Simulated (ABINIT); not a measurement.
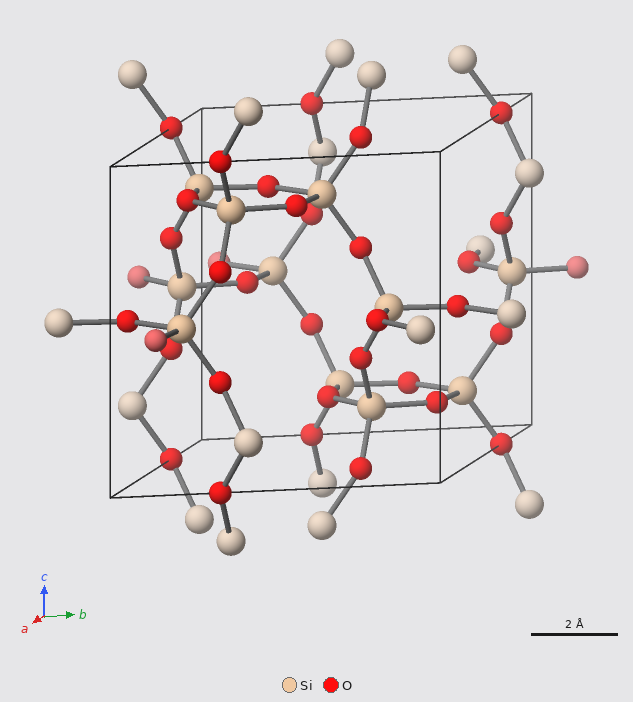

Fig. 1: The structure as given in the input (ball-and-stick view of the cell 3 times as large as that of the calculation, set on its symmetry axes, seen slightly off an axis; neighbours outside the cell are drawn fainter). An atom can appear more than once, as a periodic image. Near neighbours in the periodic cell (some may lie outside the picture): Si has 4 O at 1.61 to 1.62 Å; O has 2 Si at 1.61 to 1.62 Å.

Run report: SiO2, single-point calculation (part 1 of 2)

System: SiO2 (R32, 9 atoms in the cell).
Method: Kohn-Sham DFT of a periodic cell, PBE, JTH PAW PBE v2.0, no spin polarisation (ABINIT 10.8.3).

The structure derives from a Materials Project entry.

### The input
```
# Pseudopotentials
pp_dirpath "./"
pseudos "Si.GGA_PBE-JTH.xml, O.GGA_PBE-JTH.xml"

# Structure
acell 3*1.0
rprim
     7.5127424507     4.3374838763     4.9445488723
    -7.5127424507     4.3374838763     4.9445488723
     0.0000000000    -8.6749677526     4.9445488723
ntypat 2
znucl 14 8
natom 9
typat 1 1 1 2 2 2 2 2 2
xred
     0.2843290800     0.5000000000     0.7156709200
     0.5000000000     0.7156709200     0.2843290800
     0.7156709200     0.2843290800     0.5000000000
     0.3335183350     0.6664816650     0.0000000000
     0.6664816650     0.0000000000     0.3335183350
     0.0000000000     0.3335183350     0.6664816650
     0.6905117700     0.5000000000     0.3094882300
     0.5000000000     0.3094882300     0.6905117700
     0.3094882300     0.6905117700     0.5000000000

# Plane-wave basis
ecut 23.0
pawecutdg 45.0
pawxcdev 0
pawovlp 30

# k points
kptopt 1
ngkpt 5 5 5
nshiftk 1
shiftk 0.0 0.0 0.0

# Exchange and correlation
ixc 11

# Bands and occupations
nband 30
occopt 3
tsmear 0.05 eV

# SCF cycle
nstep 100
tolvrs 1.0e-9

# Output
iomode 3
prtwf 0
prteig 0
prtebands 0
enunit 2
prtden 1
prtvha 1
prtvclmb 1
prtpot 1
```

Command:
```bash
mpirun --bind-to none -np 4 abinit run.abi > log 2>&1
```

### Output
```
.Version 10.8.3 of ABINIT
 Symmetries : space group R3 2 (#155); Bravais hR (rhombohedral)
================================================================================
 Values of the parameters that define the memory need of the present run
     intxc =       0    ionmov =       0      iscf =      17    lmnmax =       8
     lnmax =       4     mgfft =      45  mpssoang =       2    mqgrid =    3001
     natom =       9  nloc_mem =       2    nspden =       1   nspinor =       1
    nsppol =       1      nsym =       6    n1xccc =       1    ntypat =       2
    occopt =       3   xclevel =       2
       mpw =        5110          nfft =       91125          nkpt =          19
Pmy_natom=         3
 PAW method is used; the additional fine FFT grid is defined by:
   mgfftf=        64    nfftf =    262144
================================================================================
================================================================================

--------------------------------------------------------------------------------
------------- Echo of variables that govern the present computation ------------
--------------------------------------------------------------------------------
 -outvars: echo values of preprocessed input variables --------
            acell      1.0000000000E+00  1.0000000000E+00  1.0000000000E+00 Bohr
              amu      2.80855000E+01  1.59994000E+01
             ecut      2.30000000E+01 Hartree
           enunit           2
              ixc          11
         kptrlatt        5    0    0      0    5    0      0    0    5
          kptrlen      4.99258523E+01
            natom           9
            nband          30
            ngfft          45      45      45
          ngfftdg          64      64      64
             nkpt          19
            nstep         100
             nsym           6
           ntypat           2
           occopt           3
        pawecutdg      4.50000000E+01 Hartree
          pawovlp      3.0000000000E+01
         pawxcdev           0
        prtebands           0
           prteig           0
           prtpot           1
         prtvclmb           1
           prtvha           1
            prtwf           0
            rprim      7.5127424507E+00  4.3374838763E+00  4.9445488723E+00
                      -7.5127424507E+00  4.3374838763E+00  4.9445488723E+00
                       0.0000000000E+00 -8.6749677526E+00  4.9445488723E+00
          spgroup         155
           tolvrs      1.00000000E-09
           tsmear      1.83746611E-03 Hartree
            typat      1  1  1  2  2  2  2  2  2
           useylm           1
           xangst     -8.5741529095E-01 -1.4850868471E+00  3.9248138695E+00
                      -8.5741529095E-01  1.4850868471E+00  3.9248138695E+00
                       1.7148305819E+00 -3.9654674270E-17  3.9248138695E+00
                      -1.3237197229E+00  2.2952976184E+00  2.6165425796E+00
                       2.6496459083E+00 -1.2739016547E-03  2.6165425796E+00
                      -1.3259261853E+00 -2.2940237168E+00  2.6165425796E+00
                       7.5739327631E-01  1.3118436359E+00  3.9248138695E+00
                       7.5739327631E-01 -1.3118436359E+00  3.9248138695E+00
                      -1.5147865526E+00  0.0000000000E+00  3.9248138695E+00
            xcart     -1.6202800761E+00 -2.8064074143E+00  7.4168233085E+00
                      -1.6202800761E+00  2.8064074143E+00  7.4168233085E+00
                       3.2405601521E+00 -7.4936473982E-17  7.4168233085E+00
                      -2.5014677438E+00  4.3374838763E+00  4.9445488723E+00
                       5.0071050973E+00 -2.4073252388E-03  4.9445488723E+00
                      -2.5056373534E+00 -4.3350765511E+00  4.9445488723E+00
                       1.4312658618E+00  2.4790251919E+00  7.4168233084E+00
                       1.4312658618E+00 -2.4790251919E+00  7.4168233084E+00
                      -2.8625317237E+00  0.0000000000E+00  7.4168233084E+00
             xred      2.8432908000E-01  5.0000000000E-01  7.1567092000E-01
                       5.0000000000E-01  7.1567092000E-01  2.8432908000E-01
                       7.1567092000E-01  2.8432908000E-01  5.0000000000E-01
                       3.3351833500E-01  6.6648166500E-01  4.6451579592E-19
                       6.6648166500E-01  5.5975667027E-17  3.3351833500E-01
                       5.5975667027E-17  3.3351833500E-01  6.6648166500E-01
                       6.9051177000E-01  5.0000000000E-01  3.0948823000E-01
                       5.0000000000E-01  3.0948823000E-01  6.9051177000E-01
                       3.0948823000E-01  6.9051177000E-01  5.0000000000E-01
            znucl       14.00000    8.00000

================================================================================

 chkinp: Checking input parameters for consistency.

================================================================================
== DATASET  1 ==================================================================

--- !DatasetInfo
iteration_state: {dtset: 1, }
dimensions: {natom: 9, nkpt: 19, mband: 30, nsppol: 1, nspinor: 1, nspden: 1, mpw: 5110, }
cutoff_energies: {ecut:  23.0, pawecutdg:  45.0, }
electrons: {nelect:   4.80000000E+01, charge:   0.00000000E+00, occopt:   3.00000000E+00, tsmear:   1.83746611E-03, }
meta: {optdriver: 0, ionmov: 0, optcell: 0, iscf: 17, paral_kgb: 0, }
...

 Exchange-correlation functional for the present dataset will be:
  GGA: Perdew-Burke-Ernzerhof functional - ixc=11
  J.P.Perdew, K.Burke, M.Ernzerhof, PRL 77, 3865 (1996)

 Real(R)+Recip(G) space primitive vectors, cartesian coordinates (Bohr,Bohr^-1):
 R(1)=  7.5127425  4.3374839  4.9445489  G(1)=  0.0665536  0.0384247  0.0674143
 R(2)= -7.5127425  4.3374839  4.9445489  G(2)= -0.0665536  0.0384247  0.0674143
 R(3)=  0.0000000 -8.6749678  4.9445489  G(3)=  0.0000000 -0.0768495  0.0674143
 Unit cell volume ucvol=  9.6675026E+02 bohr^3
 Angles (23,13,12)=  9.75956676E+01  9.75956676E+01  9.75956676E+01 degrees

 Coarse grid specifications (used for wave-functions):

 getcut: wavevector=  0.0000  0.0000  0.0000  ngfft=  45  45  45
         ecut(hartree)=     23.000   => boxcut(ratio)=   2.04116

 Fine grid specifications (used for densities):

 getcut: wavevector=  0.0000  0.0000  0.0000  ngfft=  64  64  64
         ecut(hartree)=     45.000   => boxcut(ratio)=   2.12266

--- Pseudopotential description ------------------------------------------------
- pspini: atom type   1  psp file is ./Si.GGA_PBE-JTH.xml
 Pseudopotential format is: paw10
 basis_size (lnmax)=  4 (lmn_size=  8), orbitals=   0   0   1   1
 Spheres core radius: rc_sph= 1.90944987
 Shapefunction is BESSEL type: shapef(r,l)=aa(1,l)*jl(q(1,l)*r)+aa(2,l)*jl(q(2,l)*r)
 Radius for shape functions =  1.60149249
 Compensation charge density is not taken into account in XC energy/potential

- pspini: atom type   2  psp file is ./O.GGA_PBE-JTH.xml
 Pseudopotential format is: paw10
 basis_size (lnmax)=  4 (lmn_size=  8), orbitals=   0   0   1   1
 Spheres core radius: rc_sph= 1.41465230
 Shapefunction is SIN type: shapef(r)=[sin(pi*r/rshp)/(pi*r/rshp)]**2
 Radius for shape functions =  1.20231231
 Compensation charge density is not taken into account in XC energy/potential

   2.00391564E+03                                ecore*ucvol(ha*bohr**3)
--------------------------------------------------------------------------------

================================================================================

--- !BeginCycle
iteration_state: {dtset: 1, }
solver: {iscf: 17, nstep: 100, nline: 4, wfoptalg: 10, }
tolerances: {tolvrs: 1.00E-09, }
...

     iter   Etot(hartree)      deltaE(h)  residm     nres2
 ETOT  1  -109.58884150383    -1.096E+02 5.071E-02 1.301E+02
 ETOT  2  -109.35983814519     2.290E-01 8.478E-03 4.229E+01
 ETOT  3  -109.31495663240     4.488E-02 6.498E-03 2.814E+00
 ETOT  4  -109.31419632090     7.603E-04 1.204E-03 8.086E-02
 ETOT  5  -109.31499774113    -8.014E-04 7.528E-04 2.089E-02
 ETOT  6  -109.31534670393    -3.490E-04 2.955E-04 6.628E-03
 ETOT  7  -109.31552552943    -1.788E-04 1.758E-04 1.409E-03
 ETOT  8  -109.31557815325    -5.262E-05 1.215E-04 3.892E-04
 ETOT  9  -109.31558155868    -3.405E-06 6.545E-05 3.223E-05
 ETOT 10  -109.31558229080    -7.321E-07 4.037E-05 1.797E-05
 ETOT 11  -109.31558245481    -1.640E-07 2.092E-05 2.751E-06
 ETOT 12  -109.31558256457    -1.098E-07 1.277E-05 2.825E-07
 ETOT 13  -109.31558260532    -4.075E-08 6.512E-06 9.951E-08
 ETOT 14  -109.31558261986    -1.454E-08 3.958E-06 3.529E-08
 ETOT 15  -109.31558262549    -5.626E-09 2.014E-06 6.979E-09
 ETOT 16  -109.31558262764    -2.156E-09 1.225E-06 2.373E-09
 ETOT 17  -109.31558262849    -8.461E-10 6.234E-07 7.553E-10

 At SCF step   17       nres2   =  7.55E-10 < tolvrs=  1.00E-09 =>converged.

 Cartesian components of stress tensor (hartree/bohr^3)
  sigma(1 1)= -8.41356260E-05  sigma(3 2)=  0.00000000E+00
  sigma(2 2)= -8.41356260E-05  sigma(3 1)=  0.00000000E+00
  sigma(3 3)= -8.84392409E-05  sigma(2 1)=  0.00000000E+00
```
